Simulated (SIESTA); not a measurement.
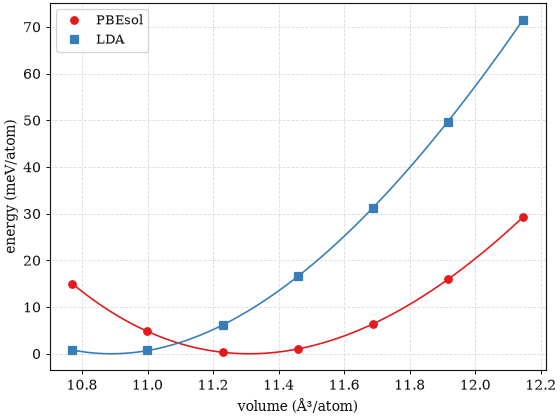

The figure shows the energy against volume, with one curve for each functional, for Cu (space group I4/mmm).

Computed with SIESTA 5.4.2: DFT in numerical atomic orbitals with pseudopotentials, no spin polarisation; energies at scaled volumes of the given cell, shape and fractions fixed, counted from the fit's minimum, third-order Birch-Murnaghan fit. All runs: no spin polarisation.

- k mesh: 13×13×13
- occupations: Fermi–Dirac
- smearing width: 0.05 eV
- potentials: PseudoDojo 0.4 standard, converted to PSML, two zetas on semicore shells

### Order the curves by fitted equilibrium volume, smallest first.

LDA 10.889, PBEsol 11.310 Å³/atom.

### Order the curves by fitted bulk modulus, smallest first.

PBEsol 171.8, LDA 197.9 GPa.

Caveats: mulliken charges mean little with such far-reaching orbitals; short basis over semicore shells; the atomic fractions, and in a volume scan the shape, are frozen while scaling, which makes layered, chain and framework solids too stiff.

The computed values:

PBEsol:
```json
{"volume (Å³/atom)": "10.77", "energy (meV/atom)": "14.98"}
{"volume (Å³/atom)": "11.00", "energy (meV/atom)": "4.77"}
{"volume (Å³/atom)": "11.23", "energy (meV/atom)": "0.37"}
{"volume (Å³/atom)": "11.46", "energy (meV/atom)": "0.95"}
{"volume (Å³/atom)": "11.69", "energy (meV/atom)": "6.39"}
{"volume (Å³/atom)": "11.92", "energy (meV/atom)": "15.97"}
{"volume (Å³/atom)": "12.15", "energy (meV/atom)": "29.26"}
```

LDA:
```json
{"volume (Å³/atom)": "10.77", "energy (meV/atom)": "0.81"}
{"volume (Å³/atom)": "11.00", "energy (meV/atom)": "0.71"}
{"volume (Å³/atom)": "11.23", "energy (meV/atom)": "6.08"}
{"volume (Å³/atom)": "11.46", "energy (meV/atom)": "16.58"}
{"volume (Å³/atom)": "11.69", "energy (meV/atom)": "31.23"}
{"volume (Å³/atom)": "11.92", "energy (meV/atom)": "49.72"}
{"volume (Å³/atom)": "12.15", "energy (meV/atom)": "71.53"}
```

Wall times: LDA single point (7 runs), 18 to 23 s each; PBEsol single point (7 runs), 19 to 23 s each; LDA equation of state, 2.4 min; PBEsol equation of state, 2.5 min. They ran on one thread of Arm Neoverse V2. The times give a sense of scale, and aren't a controlled comparison. The hosts were shared, so the times are rough.
